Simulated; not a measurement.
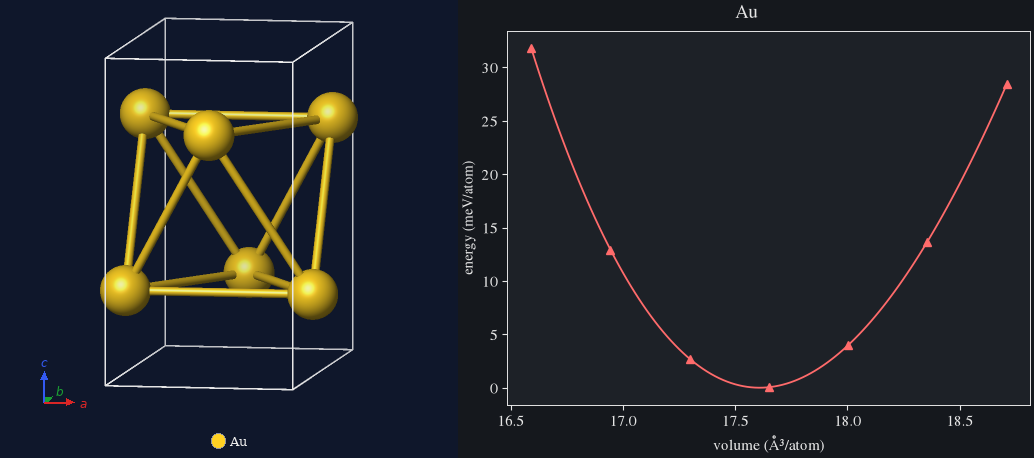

The picture above shows the energy against volume for Au, space group Cmcm (No. 63). The conventional cell is drawn beside the plot.

Structure:
```
Au
1.0
     1.41131   -2.55593    0.00000
     1.41131    2.55593    0.00000
     0.00000    0.00000    4.89317
Au
2
Cartesian
  1.4113 0.8451 1.2233
  1.4113 -0.8451 3.6699
```

Calculation: plane-wave DFT, no spin polarisation; energies at scaled volumes of the given cell, shape and fractions fixed, counted from the fit's minimum, third-order Birch-Murnaghan fit. Level: r2SCAN.

| setting | value |
| --- | --- |
| k mesh | 11×11×6 |
| occupations | Fermi–Dirac |
| smearing width | 0.05 eV |
| potentials | built-in PAW |
| wave cutoff | 500 eV |
| density cutoff | 2000 eV |

This calculation gives: equilibrium volume 17.61 Å³/atom and bulk modulus 152 GPa.

Now the level changes from r2SCAN to LDA. The second calculation uses wave cutoff 420.0 eV. How do these quantities change?

The equilibrium volume falls from 17.61 to 16.63 Å³/atom (−5.6 %) and the bulk modulus rises from 152 to 192 GPa (+26 %).

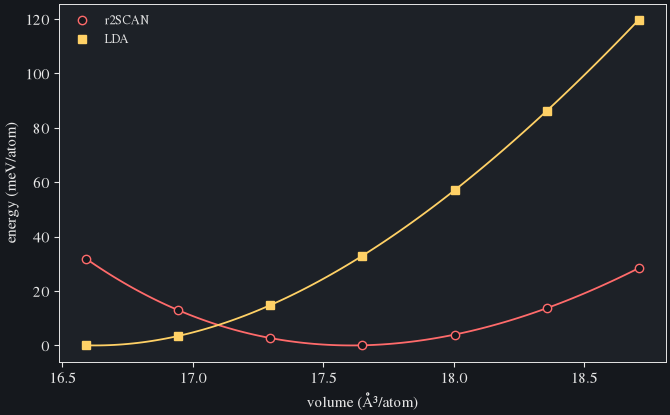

The two results together.

For r2SCAN, limits of the calculation: spin-orbit coupling left out, heavy elements; shape and atomic fractions are frozen while scaling, which makes layered, chain and framework solids too stiff.

For LDA, limits of the calculation: the fit and the printed pressures don't fully agree, or the minimum lies near the end of the range; spin-orbit coupling left out, heavy elements; shape and atomic fractions are frozen while scaling, which makes layered, chain and framework solids too stiff.

V0 and the bulk modulus come from third-order Birch–Murnaghan fits.

Wall times with 2 atoms in the input: r2SCAN single point (7 runs), 6.2 to 8.8 s each on 2 threads; LDA single point (7 runs), 4.9 to 7.2 s each on one thread; LDA equation of state, 43 s on one thread; r2SCAN equation of state, 47 s on 2 threads. They ran on Arm Neoverse V2 or Intel Xeon at 2.3 GHz. This isn't a like-for-like benchmark. The hosts were shared with other jobs. The program was a development build.
